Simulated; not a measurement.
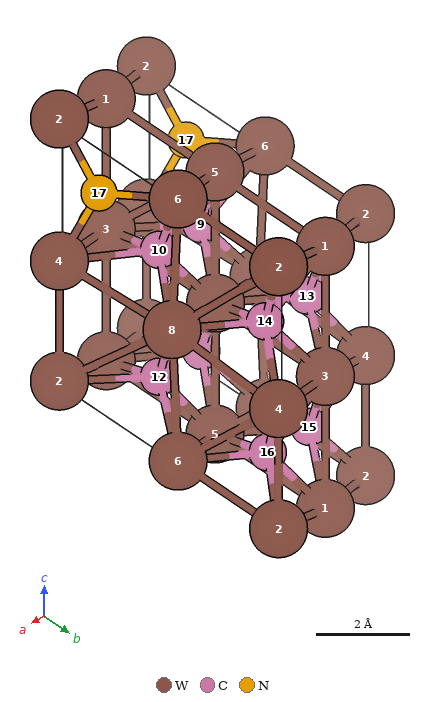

*The input geometry (ball-and-stick view of the cell of the calculation, seen slightly off an axis; atoms are numbered from 1 in the order of the input). An atom can appear more than once, as a periodic image.*

## Nudged elastic band, with input and output: W8C8N (part 1 of 2)

- system: W8C8N (defect cell, 17 atoms in the cell)
- method: DFT PBEsol, scalar-relativistic, plane waves, PAW, no spin polarisation

The structure derives from a Materials Project entry. It belongs to a series of runs on one base structure; here: climbing-image band for the jump of N by 2.83 A. Figures and captions count atoms from 1; the log counts them from 0 in places.

**Input**
```yaml
crystal:
  lattice:
    - [0.0, 0.0, -5.6555137118]
    - [2.8984787827, 5.0203125162, 0.0]
    - [2.8984787826, -5.0203125163, 0.0]
  atoms:
    - { symbol: W, position: [0.5000002763, 0.0012012361, -0.0012064011] }
    - { symbol: W, position: [0.9999974064, -0.0138979225, 0.0139012563] }
    - { symbol: W, position: [0.5000007766, 0.0012045621, 0.5024150003] }
    - { symbol: W, position: [0.9999961881, -0.0138962135, 0.4722057638] }
    - { symbol: W, position: [0.4999993115, 0.4975843211, -0.0012053878] }
    - { symbol: W, position: [0.9999998275, 0.5277917806, 0.0138980373] }
    - { symbol: W, position: [0.5000001725, 0.4999991771, 0.5000009046] }
    - { symbol: W, position: [1.0000019798, 0.5000004756, 0.500003967] }
    - { symbol: C, position: [0.257336365, 0.3386663343, 0.6613266114] }
    - { symbol: C, position: [0.7426631889, 0.3386779758, 0.6613327449] }
    - { symbol: C, position: [0.2573356429, 0.3386613267, 0.17734237] }
    - { symbol: C, position: [0.7426619718, 0.3386714883, 0.1773478054] }
    - { symbol: C, position: [0.2573346773, 0.8226539873, 0.6613271614] }
    - { symbol: C, position: [0.7426649045, 0.8226521643, 0.6613281841] }
    - { symbol: C, position: [0.2604606418, 0.8333328577, 0.1666690439] }
    - { symbol: C, position: [0.739536684, 0.8333301866, 0.1666657621] }
    - { symbol: "N", position: [0.9999893133, 0.1666619077, 0.8333335122] }
basis:
  ecutwfc: 420
  xc_grid: 2
kpoints:
  mp_grid: { grid: [4, 5, 5], shift: [0.5, 0.0, 0.0] }
hamiltonian:
  xc: pbesol
scf:
  occupations: { method: gaussian, width: 0.1 }
output:
  forces: true
neb:
  images: 5
  f_tol: 0.05
  max_iterations: 70
  order_check: false
  final_atoms:
    - { symbol: W, position: [0.4999974064, -0.0138979225, 0.0139012563] }
    - { symbol: W, position: [1.0000002763, 0.0012012361, -0.0012064011] }
    - { symbol: W, position: [0.4999961881, -0.0138962135, 0.4722057638] }
    - { symbol: W, position: [1.0000007766, 0.0012045621, 0.5024150003] }
    - { symbol: W, position: [0.4999998275, 0.5277917806, 0.0138980373] }
    - { symbol: W, position: [0.9999993115, 0.4975843211, -0.0012053878] }
    - { symbol: W, position: [0.5000019798, 0.5000004756, 0.500003967] }
    - { symbol: W, position: [1.0000001725, 0.4999991771, 0.5000009046] }
    - { symbol: C, position: [0.2426631889, 0.3386779758, 0.6613327449] }
    - { symbol: C, position: [0.757336365, 0.3386663343, 0.6613266114] }
    - { symbol: C, position: [0.2426619718, 0.3386714883, 0.1773478054] }
    - { symbol: C, position: [0.7573356429, 0.3386613267, 0.17734237] }
    - { symbol: C, position: [0.2426649045, 0.8226521643, 0.6613281841] }
    - { symbol: C, position: [0.7573346773, 0.8226539873, 0.6613271614] }
    - { symbol: C, position: [0.239536684, 0.8333301866, 0.1666657621] }
    - { symbol: C, position: [0.7604606418, 0.8333328577, 0.1666690439] }
    - { symbol: "N", position: [0.4999893133, 0.1666619077, 0.8333335122] }
```

Launched with:
```bash
dft run input.yaml --threads 4 --pin off --max-ram 10240MiB --backend cpu --events-out ev --progress --plain --runs-dir out
```

**The program's output**
```
Warning: neb: disabling space-group detection — the band's intermediate images generally break the endpoint symmetry, so no spatial operation reduces the k-mesh or symmetrises the density, except that a semilocal band can use its path's symmetry ahead of convergence; time reversal is kept, so that k and −k are solved as one point where they differ and the mesh holds both, and exact exchange and, on two spinor components, a DFT+U term hold to it where the run has them: on two components no moment then forms, and a state that bears one, which a typed moment (crystal.atoms[].spin; refused beside efield: under a hybrid functional) reaches, can lie lower, under hf by electronvolts; crystal.symmetry.detect: false (a key that needs symmetry detection or time reversal refuses this as the deck is read) with time_reversal: false beside it drops time reversal too
Engine: dft, aarch64-unknown-linux-gnu
Pseudopotentials: kind: paw
Pseudopotential: W, paw, valence charge 14, recommended cutoff 420 eV (normal), W.paw
Pseudopotential: C, paw, valence charge 4, recommended cutoff 420 eV (normal), C.paw
Pseudopotential: N, paw, valence charge 5, recommended cutoff 420 eV (normal), N.paw
Functional definition: PBEsol
  exchange = pbesol_x
  correlation = pbesol_c
parallel-image band execution: 4 concurrent image workers
NEB image 0
Crystal: 17 atoms, lattice volume = 164.590 Å³
Basis set: ecut = 420 eV, 3259 PW (Γ), exchange–correlation on 80×80×80 points (8 copies of the dense FFT grid, shifted against one another)
Bands: 92, of which v1, the nominal top of the filled ones, is band 75 counted from 1 (74 counted from 0)
Symmetry: 1 space group operations
k-points: 50 of 100 (time reversal used)
Non-local potential: W, projectors of the file, l = 0: 3, l = 1: 2, l = 2: 2, l = 3: 1
Non-local potential: C, projectors of the file, l = 0: 2, l = 1: 2, l = 2: 1
Non-local potential: N, projectors of the file, l = 0: 2, l = 1: 2, l = 2: 1
PAW form: soft (Blöchl's): semilocal exchange-correlation on the pseudo side does not see the compensation charge
PAW frozen core: W, regenerated for the run's functional, and the local potential with it (the file was generated under x = pbe(κ = 0.804, μ = 0.2195149727645171), c = pbe(β = 0.06672455060314922))
PAW frozen core: C, regenerated for the run's functional, and the local potential with it (the file was generated under x = pbe(κ = 0.804, μ = 0.2195149727645171), c = pbe(β = 0.06672455060314922))
PAW frozen core: N, regenerated for the run's functional, and the local potential with it (the file was generated under x = pbe(κ = 0.804, μ = 0.2195149727645171), c = pbe(β = 0.06672455060314922))
PAW one-centre angular grid: W, 590 points (default); XC on 64 Gauss nodes
PAW one-centre angular grid: C, 110 points (default); XC on 64 Gauss nodes
PAW one-centre angular grid: N, 110 points (default); XC on 64 Gauss nodes
Initial density: superposition of atomic densities (neutral atoms: chi_scale 0, normalization atom), corrected by the library's trained network
Initial wavefunctions: pseudopotential atomic-orbital guess
Functional: x = pbesol(κ = 0.804, μ = 0.12345679012345678), c = pbesol(β = 0.046)
SCF iter   1: F=—  HF=-84402.619057 eV  |F-HF|=—  |Δ(HF+E_count)|=         —  Δρ=1.72e-2  dr2=8.23e-1  ethr=1.77e-3  ⟨swp⟩=5.7  Hψ=17385  notcnv=0  defer=30
preconditioner: auto → Kerker (q_TF=auto, 2.683 Å⁻¹)  [metal: Δε(μ)=0.049 eV  Ē_g=8.998 eV  σ=0.100 eV  W_gap=0.27  n_scr=58 (ndim 8)  ℏωp=26.7 eV  f_vac=0.000  D(μ)=6.57/eV (n_scr^D=58)]
SCF iter   2: F=—  HF=-84402.533228 eV  |F-HF|=—  |Δ(HF+E_count)|=   8.58e-2  Δρ=9.16e-3  dr2=2.89e-1  ethr=5.53e-4  ⟨swp⟩=1.0  Hψ=5300  notcnv=0  defer=96
SCF iter   3: F=—  HF=-84402.491988 eV  |F-HF|=—  |Δ(HF+E_count)|=   4.12e-2  Δρ=1.34e-3  dr2=1.28e-2  ethr=1.94e-4  ⟨swp⟩=2.0  Hψ=5474  notcnv=0  defer=96
SCF iter   4: F=—  HF=-84402.489811 eV  |F-HF|=—  |Δ(HF+E_count)|=   2.18e-3  Δρ=3.46e-4  dr2=2.10e-4  ethr=8.62e-6  ⟨swp⟩=2.0  Hψ=5573  notcnv=0  defer=96
SCF iter   5: F=—  HF=-84402.489768 eV  |F-HF|=—  |Δ(HF+E_count)|=   4.36e-5  Δρ=8.87e-5  dr2=1.51e-5  ethr=1.41e-7  ⟨swp⟩=2.0  Hψ=6205  notcnv=0  defer=96
SCF iter   6: F=—  HF=-84402.489740 eV  |F-HF|=—  |Δ(HF+E_count)|=   2.76e-5  Δρ=1.68e-5  dr2=4.35e-7  ethr=1.01e-8  ⟨swp⟩=2.0  Hψ=6740  notcnv=0  defer=522
SCF iter   7: F=-84402.489740 eV  HF=-84402.489740 eV  |F-HF|=1.41e-8  |Δ(HF+E_count)|=   1.86e-8  Δρ=3.10e-6  dr2=2.31e-8  ethr=6.71e-11  ⟨swp⟩=4.9  Hψ=15066  notcnv=0
SCF 1 converged in 7 iterations: F = -84402.489740 eV  dr2 = 2.31e-8
  greatest PAW one-centre occupation: 1.000 electrons in one spin orbital (limit 2), on the W atom at site 7 (counted from 0), in its partial waves of l = 0
NSCF: frozen V_eff on 50 k-points
NEB image 6
SCF iter   1: F=—  HF=-84402.619062 eV  |F-HF|=—  |Δ(HF+E_count)|=         —  Δρ=1.72e-2  dr2=8.23e-1  ethr=1.77e-3  ⟨swp⟩=5.6  Hψ=17379  notcnv=0  defer=30
SCF iter   2: F=—  HF=-84402.533231 eV  |F-HF|=—  |Δ(HF+E_count)|=   8.58e-2  Δρ=9.16e-3  dr2=2.89e-1  ethr=5.53e-4  ⟨swp⟩=1.0  Hψ=5300  notcnv=0  defer=96
SCF iter   3: F=—  HF=-84402.491989 eV  |F-HF|=—  |Δ(HF+E_count)|=   4.12e-2  Δρ=1.34e-3  dr2=1.28e-2  ethr=1.94e-4  ⟨swp⟩=2.0  Hψ=5474  notcnv=0  defer=96
SCF iter   4: F=—  HF=-84402.489814 eV  |F-HF|=—  |Δ(HF+E_count)|=   2.17e-3  Δρ=3.48e-4  dr2=2.12e-4  ethr=8.62e-6  ⟨swp⟩=2.0  Hψ=5582  notcnv=0  defer=96
SCF iter   5: F=—  HF=-84402.489773 eV  |F-HF|=—  |Δ(HF+E_count)|=   4.12e-5  Δρ=8.93e-5  dr2=1.53e-5  ethr=1.42e-7  ⟨swp⟩=2.0  Hψ=6205  notcnv=0  defer=96
SCF iter   6: F=—  HF=-84402.489740 eV  |F-HF|=—  |Δ(HF+E_count)|=   3.27e-5  Δρ=1.68e-5  dr2=4.37e-7  ethr=1.03e-8  ⟨swp⟩=2.0  Hψ=6740  notcnv=0  defer=522
SCF iter   7: F=-84402.489740 eV  HF=-84402.489740 eV  |F-HF|=1.42e-8  |Δ(HF+E_count)|=   1.86e-8  Δρ=3.10e-6  dr2=2.31e-8  ethr=6.71e-11  ⟨swp⟩=4.9  Hψ=15023  notcnv=0
SCF 2 converged in 7 iterations: F = -84402.489740 eV  dr2 = 2.31e-8
[... from here on the iterations of each SCF are left out, up to the last one ...]
NSCF: frozen V_eff on 50 k-points
NEB end point (image 0): max|allowed force component| = 2.126e-3 eV/Å (the criterion of neb.relax_end_points is 1.000e-2)
NEB end point (image 6): max|allowed force component| = 2.127e-3 eV/Å (the criterion of neb.relax_end_points is 1.000e-2)
NEB image 1
preconditioner: auto → Kerker (q_TF=auto, 2.683 Å⁻¹)  [metal: Δε(μ)=0.033 eV  Ē_g=9.003 eV  σ=0.100 eV  W_gap=0.18  n_scr=58 (ndim 8)  ℏωp=26.7 eV  f_vac=0.000  D(μ)=5.25/eV (n_scr^D=28)]
SCF 3 converged in 7 iterations: F = -84401.781047 eV  dr2 = 2.02e-8
NEB image 2
preconditioner: auto → Kerker (q_TF=auto, 2.683 Å⁻¹)  [metal: Δε(μ)=0.064 eV  Ē_g=8.992 eV  σ=0.100 eV  W_gap=0.34  n_scr=58 (ndim 8)  ℏωp=26.7 eV  f_vac=0.000  D(μ)=8.52/eV (n_scr^D=70)]
SCF 4 converged in 8 iterations: F = -84400.213552 eV  dr2 = 6.11e-9
NEB image 3
preconditioner: auto → Kerker (q_TF=auto, 2.683 Å⁻¹)  [metal: Δε(μ)=0.031 eV  Ē_g=9.012 eV  σ=0.100 eV  W_gap=0.17  n_scr=58 (ndim 8)  ℏωp=26.7 eV  f_vac=0.000  D(μ)=7.79/eV (n_scr^D=70)]
SCF 5 converged in 7 iterations: F = -84399.803545 eV  dr2 = 3.47e-8
NEB image 4
SCF 6 converged in 8 iterations: F = -84400.213767 eV  dr2 = 6.22e-9
NEB image 5
SCF 7 converged in 7 iterations: F = -84401.781334 eV  dr2 = 2.02e-8
NEB iter   1: max|band force component| = 1.996e0 eV/Å  barrier→ = 2.6862 eV  barrier← = 2.6862 eV  Δτ_max = 0.0681 Å  (51 SCF iters)
NEB image 1
Initial density: handed on by an earlier stage of this run
Initial wavefunctions: those handed on with the density
preconditioner: auto → Kerker (q_TF=auto, 2.683 Å⁻¹)  [metal: Δε(μ)=0.016 eV  Ē_g=9.014 eV  σ=0.100 eV  W_gap=0.09  n_scr=58 (ndim 8)  ℏωp=26.7 eV  f_vac=0.000  D(μ)=5.73/eV (n_scr^D=46)]
SCF 8 converged in 7 iterations: F = -84401.891124 eV  dr2 = 6.52e-9
NEB image 2
preconditioner: auto → Kerker (q_TF=auto, 2.683 Å⁻¹)  [metal: Δε(μ)=0.043 eV  Ē_g=9.011 eV  σ=0.100 eV  W_gap=0.23  n_scr=58 (ndim 8)  ℏωp=26.7 eV  f_vac=0.000  D(μ)=8.01/eV (n_scr^D=70)]
SCF 9 converged in 7 iterations: F = -84400.528112 eV  dr2 = 3.72e-8
NEB image 3
preconditioner: auto → Kerker (q_TF=auto, 2.683 Å⁻¹)  [metal: Δε(μ)=0.052 eV  Ē_g=9.029 eV  σ=0.100 eV  W_gap=0.27  n_scr=58 (ndim 8)  ℏωp=26.7 eV  f_vac=0.000  D(μ)=8.31/eV (n_scr^D=70)]
SCF 10 converged in 7 iterations: F = -84400.185406 eV  dr2 = 1.55e-8
NEB image 4
SCF 11 converged in 7 iterations: F = -84400.528326 eV  dr2 = 3.72e-8
NEB image 5
SCF 12 converged in 7 iterations: F = -84401.891389 eV  dr2 = 6.15e-9
NEB iter   2: max|band force component| = 1.824e0 eV/Å  barrier→ = 2.3043 eV  barrier← = 2.3043 eV  Δτ_max = 0.0516 Å  (35 SCF iters)
[... from here on the SCF iterations and repeated set-up lines of each step are left out, up to the last step ...]
NEB image 1
SCF 13 converged in 6 iterations: F = -84401.946037 eV  dr2 = 4.97e-8
NEB image 2
SCF 14 converged in 7 iterations: F = -84400.696826 eV  dr2 = 1.47e-8
NEB image 3
SCF 15 converged in 7 iterations: F = -84400.363964 eV  dr2 = 7.23e-9
NEB image 4
SCF 16 converged in 7 iterations: F = -84400.697035 eV  dr2 = 1.47e-8
NEB image 5
SCF 17 converged in 6 iterations: F = -84401.946318 eV  dr2 = 4.97e-8
NEB iter   3: max|band force component| = 4.090e-1 eV/Å  barrier→ = 2.1258 eV  barrier← = 2.1258 eV  CI = image 3  Δτ_max = 0.0266 Å  (33 SCF iters)
NEB image 1
SCF 18 converged in 6 iterations: F = -84401.946981 eV  dr2 = 7.33e-9
NEB image 2
SCF 19 converged in 7 iterations: F = -84400.724898 eV  dr2 = 9.79e-8
NEB image 3
SCF 20 converged in 6 iterations: F = -84400.380255 eV  dr2 = 4.50e-8
NEB image 4
SCF 21 converged in 7 iterations: F = -84400.725042 eV  dr2 = 9.80e-8
NEB image 5
SCF 22 converged in 6 iterations: F = -84401.947219 eV  dr2 = 7.31e-9
NEB iter   4: max|band force component| = 1.630e-1 eV/Å  barrier→ = 2.1095 eV  barrier← = 2.1095 eV  CI = image 3  Δτ_max = 0.0052 Å  (32 SCF iters)
NEB image 1
preconditioner: auto → Kerker (q_TF=auto, 2.683 Å⁻¹)  [metal: Δε(μ)=0.015 eV  Ē_g=9.015 eV  σ=0.100 eV  W_gap=0.08  n_scr=58 (ndim 8)  ℏωp=26.7 eV  f_vac=0.000  D(μ)=5.88/eV (n_scr^D=46)]
SCF 23 converged in 6 iterations: F = -84401.948593 eV  dr2 = 3.87e-11
NEB image 2
preconditioner: auto → Kerker (q_TF=auto, 2.683 Å⁻¹)  [metal: Δε(μ)=0.018 eV  Ē_g=8.975 eV  σ=0.100 eV  W_gap=0.10  n_scr=58 (ndim 8)  ℏωp=26.7 eV  f_vac=0.000  D(μ)=7.35/eV (n_scr^D=70)]
SCF 24 converged in 6 iterations: F = -84400.725049 eV  dr2 = 1.42e-8
NEB image 3
preconditioner: auto → Kerker (q_TF=auto, 2.683 Å⁻¹)  [metal: Δε(μ)=0.027 eV  Ē_g=8.975 eV  σ=0.100 eV  W_gap=0.15  n_scr=58 (ndim 8)  ℏωp=26.7 eV  f_vac=0.000  D(μ)=7.73/eV (n_scr^D=70)]
SCF 25 converged in 6 iterations: F = -84400.380851 eV  dr2 = 6.32e-10
NEB image 4
SCF 26 converged in 6 iterations: F = -84400.725136 eV  dr2 = 1.43e-8
NEB image 5
iter 1 solved again at ethr=3.61e-8 eV; its pass at ethr=3.10e-3 eV (dr2=5.38e-5 eV) is discarded
SCF iter   1: F=—  HF=-84401.948854 eV  |F-HF|=—  |Δ(HF+E_count)|=         —  Δρ=1.39e-4  dr2=4.85e-5  ethr=3.61e-8  ⟨swp⟩=2.0  Hψ=15892  notcnv=0
SCF iter   2: F=—  HF=-84401.948803 eV  |F-HF|=—  |Δ(HF+E_count)|=   5.10e-5  Δρ=7.46e-5  dr2=1.55e-5  ethr=3.26e-8  ⟨swp⟩=1.0  Hψ=4600  notcnv=0
SCF iter   3: F=—  HF=-84401.948799 eV  |F-HF|=—  |Δ(HF+E_count)|=   4.52e-6  Δρ=1.14e-5  dr2=5.83e-7  ethr=1.04e-8  ⟨swp⟩=2.0  Hψ=6409  notcnv=0
iter 4 did not close the SCF: its close was put off for the readings that it lacked (scf_convergence_deferred on its scf_iter line)
SCF iter   4: F=-84401.948799 eV  HF=-84401.948799 eV  |F-HF|=1.31e-8  |Δ(HF+E_count)|=   1.34e-7  Δρ=3.55e-6  dr2=2.11e-8  ethr=3.91e-10  ⟨swp⟩=2.0  Hψ=6405  notcnv=0
iter 5 did not close the SCF: its close was put off for the readings that it lacked (scf_convergence_deferred on its scf_iter line)
SCF iter   5: F=-84401.948799 eV  HF=-84401.948799 eV  |F-HF|=4.22e-10  |Δ(HF+E_count)|=   4.66e-9  Δρ=5.99e-7  dr2=7.89e-10  ethr=1.42e-11  ⟨swp⟩=2.0  Hψ=7226  notcnv=0
SCF iter   6: F=-84401.948799 eV  HF=-84401.948799 eV  |F-HF|=1.46e-11  |Δ(HF+E_count)|=  1.02e-10  Δρ=1.24e-7  dr2=3.88e-11  ethr=1.00e-12  ⟨swp⟩=1.2  Hψ=11734  notcnv=0
SCF 27 converged in 6 iterations: F = -84401.948799 eV  dr2 = 3.88e-11
NEB image 1
NSCF: frozen V_eff on 50 k-points
NEB image 2
NSCF: frozen V_eff on 50 k-points
NEB image 4
NSCF: frozen V_eff on 50 k-points
NEB image 5
NSCF: frozen V_eff on 50 k-points
NEB image 3
NSCF: frozen V_eff on 50 k-points
the band table was solved once a step of the walk had ended and its energy, with any forces and stress, was formed, with the checks that follow a solve (17654 applications of the Hamiltonian). They found nothing against the state; the energy, forces and stress were not computed again (output.eigenvalues in the input reference)
NEB iter   5: max|band force component| = 3.496e-2 eV/Å  barrier→ = 2.1089 eV  barrier← = 2.1089 eV  CI = image 3  Δτ_max = 0.0000 Å  (30 SCF iters)
```

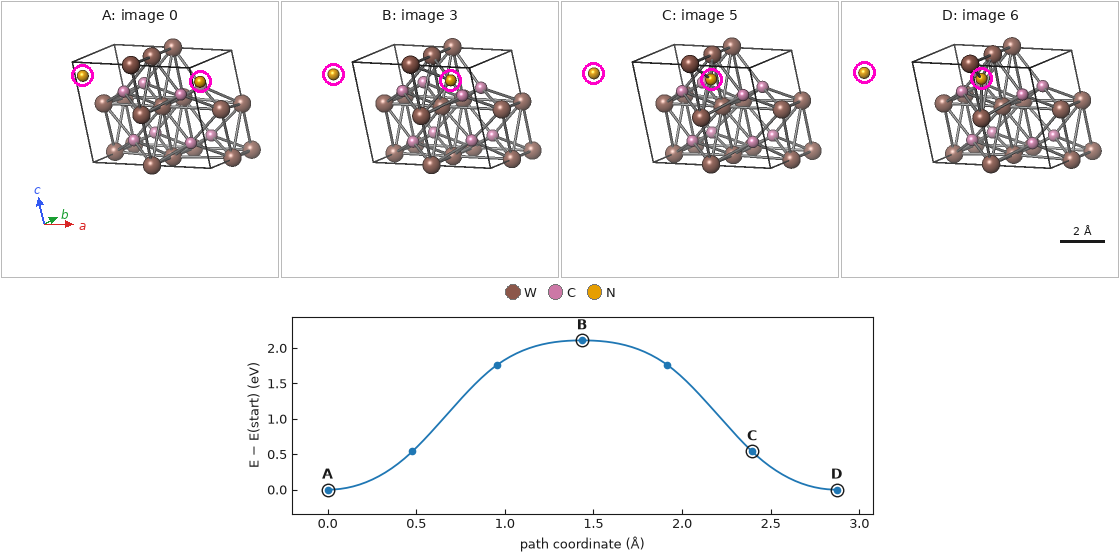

*Images of the last band (counted from 0; ball-and-stick, simulation cell, seen slightly off an axis), with the moving atom and its periodic copies ringed, above the energy along the path; the line is a cubic interpolation that uses the forces.*

The highest image is number 3, 2.109 eV above the start and 2.109 eV above the end (the climbing image); start and end have the same energy. The path is 2.87 Å long, and N17 moves most (2.83 Å). The band converged in 5 iterations.

```
SCF converged after 6 iterations
Free energy (F): -84400.380851 eV
Harris-Foulkes:  -84400.380851 eV  (|F-HF|=3.93e-10)
Internal energy: -84400.342157 eV  (E = F + TS)
E sigma→0 (E₀):  -84400.361504 eV
Entropy (-TS):   -0.038695 eV (-2.276 meV/atom)
Fermi energy:    22.208125 eV
--- Per-component energies (eV) ---
  E_band       = -312.270509
  E_kinetic    = 4492.196239
  E_local      = -5217.355330  (includes V_loc(G=0)·N_el)
  E_nonlocal   = 280.469574
  E_hartree    = 1853.963328
  E_xc         = -2584.190680
  E_vxc        = -2487.443884  (∫ρ·V_xc dr)
  E_paw        = -68371.204691  (= ΣΔE_a)
  E_vpaw       = -1088.063331  (= ΣTr[D̂ρ^β])
  E_aug_tail   = -0.000413  (compensation charges beyond the density's cutoff)
  E_ewald      = -14856.191425
  E_core_change = 1.971240  (= ΣΔE_core)
  E_smearing   = -0.038695  (= −TS)
  E_closure    = 0.000000  (closes the sum)
  Σ components = -84400.380851   (vs F -84400.380851, Δ=0.00e0)
--- Forces (eV/Å), atoms counted from 1 ---
  atom   1  W      0.00012119    -0.00303154    -0.00114088
  atom   2  W      0.00012453    -0.00307548     0.00119520
  atom   3  W     -0.00250299     0.00167763    -0.00111456
  atom   4  W     -0.00254023     0.00169953     0.00117046
  atom   5  W      0.00252615     0.00155720    -0.00108218
  atom   6  W      0.00256588     0.00157664     0.00113551
  atom   7  W      0.00002033     0.00002943    -0.00486489
  atom   8  W      0.00002245     0.00002824     0.00496363
  atom   9  C      0.00000570     0.00163295    -0.00001521
  atom  10  C      0.00009648     0.00280005    -0.00006180
  atom  11  C      0.00143093    -0.00082412    -0.00001324
  atom  12  C      0.00227738    -0.00111764    -0.00006483
  atom  13  C     -0.00145831    -0.00083660    -0.00001581
  atom  14  C     -0.00188388    -0.00099877    -0.00006186
  atom  15  C     -0.00007921    -0.00011054    -0.00006961
  atom  16  C      0.00000703     0.00001338    -0.00001236
  atom  17  N     -0.00073353    -0.00102041     0.00005245
  max |Σ_I F_I| component: 1.16e-7 eV/Å
--- Band table (eV; the first three rows and the last of 50) ---
```

Time and hardware: a run of the PBEsol path search behind this (17 atoms in its input) took 11 min of wall time on 4 threads of Arm Neoverse V2, with a peak memory of 3 GiB. The host was shared, and the program was a development build.
